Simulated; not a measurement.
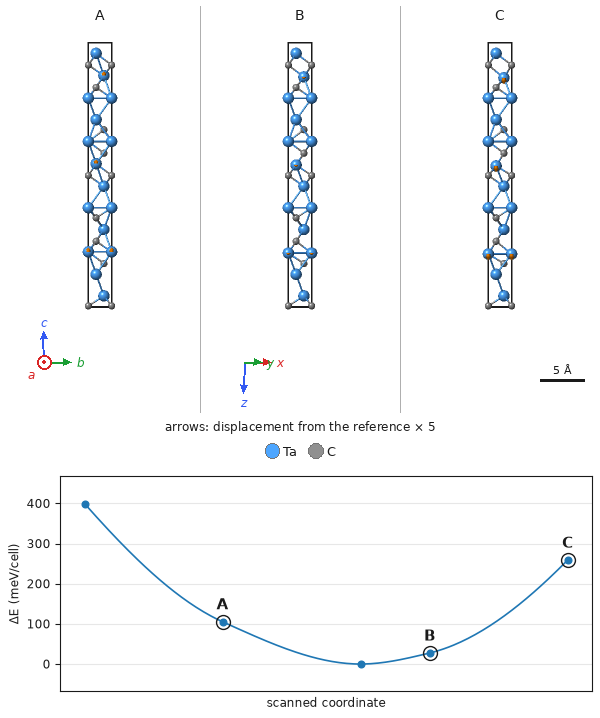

A scan of a crystal of Ta$_{4}$C$_{3}$ (R3m) along one coordinate. A ball-and-stick model of the conventional cell (3 times the calculation's cell), seen along the a axis. Orange arrows: displacements from the reference. Lengths and directions refer to the drawn axes.

Theory: DFT r2SCAN, scalar-relativistic, plane waves, PAW. (plane-wave cutoff 500 eV; k-point mesh 12 × 12 × 12; occupations gaussian; smearing width 0.15 eV; no spin polarisation). Energies (free energies at the smearing named) are counted from the relaxed crystal.

> Which coordinate changes from frame to frame?

A Ta atom (one in each cell of 7 atoms) is moved along Cartesian [0 0 1], all else fixed. In the frames the displacement is −0.10 Å (A), 0.05 Å (B), 0.15 Å (C). The lowest computed point lies at the displacement 0.00 Å (0 meV/cell). The end points stand at 400 meV/cell (−0.20 Å) and 259 meV/cell (0.15 Å). A fit over the points gives a curvature at zero of about 22 eV/Å². At the highest point the shortest interatomic distance is 2.12 Å, against 2.14 Å in the reference. The distortion keeps the space group R3m.

Time and hardware: 5 of the runs behind this (r2SCAN single point; inputs of 7 atoms) took 49 to 92 s of wall time each (median 57 s), on 2 threads of Intel Xeon Platinum 8259CL (Skylake/Cascade Lake) or Intel Xeon at 2.5 GHz (Skylake/Cascade Lake). The hosts were shared with other jobs. The program was a development build.
